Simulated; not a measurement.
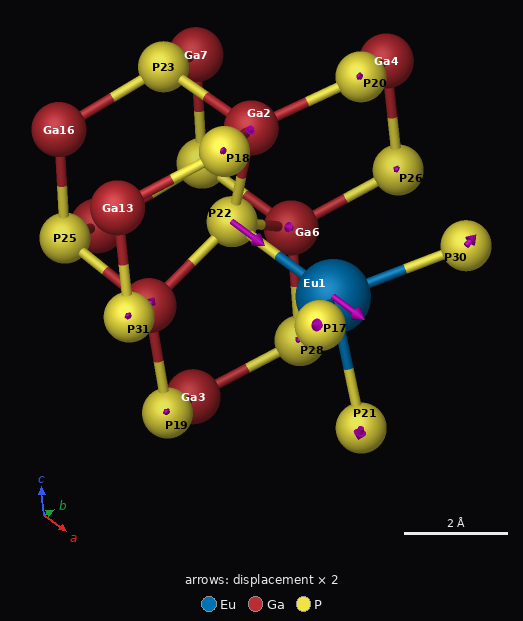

This is a relaxation of a defect cell of composition EuGa$_{15}$P$_{16}$ (cell charge −1). The starting structure is drawn; purple arrows show the displacements, magnified 2 times.

The picture is a ball-and-stick view of the atoms within 5.0 Å of the atom that moves most (axes of the cell of the calculation (origin shifted)), seen slightly off an axis.

Method: DFT PBE+U, scalar-relativistic, plane waves, PAW. Set-up: plane-wave cutoff 420 eV; k-point mesh 2 × 2 × 2; occupations gaussian; smearing width 0.02 eV; mesh shifted by (0.5, 0.5, 0.5); U Eu 6.0 eV; collinear spin; atoms relaxed in a fixed cell; force threshold 0.03 eV/Å; at most 40 steps.

**What did the optimiser do to the structure, and how much energy did it gain?**

The atom that moves furthest is a P atom (0.45 Å along +a). By element the largest moves are P 0.45 Å, Eu 0.43 Å, Ga 0.10 Å. The lattice vectors keep their values. Near-neighbour distances that change, for instance: Ga–P 2.367 → 2.325 Å, Eu–P 2.774 → 2.736 Å, Ga–P 2.372 → 2.394 Å, Eu–P 2.752 → 2.735 Å. Bond angles that change, for instance: P–Ga–P 89.0° → 102.7°, Eu–P–Ga 91.1° → 102.8°, P–Eu–P 98.6° → 109.7°. Over 7 accepted moves (9 points after the start) the energy falls by 75.3 meV per cell of the calculation. The largest force component goes from 0.37 to 0.016 eV/Å. The line search rejected the trial steps at points 6, 7 of the run, counted from 0. The forces were under the threshold at step 5, but the run went on from there. The run took 5.5 min on 8 threads of Intel(R) Xeon(R) Processor @ 2.50GHz (Skylake/Cascade Lake), on a shared host, peak memory 3.6 GiB.

Limits of the set-up: the cell is charged, on a uniform background, and energies carry no finite-size correction.
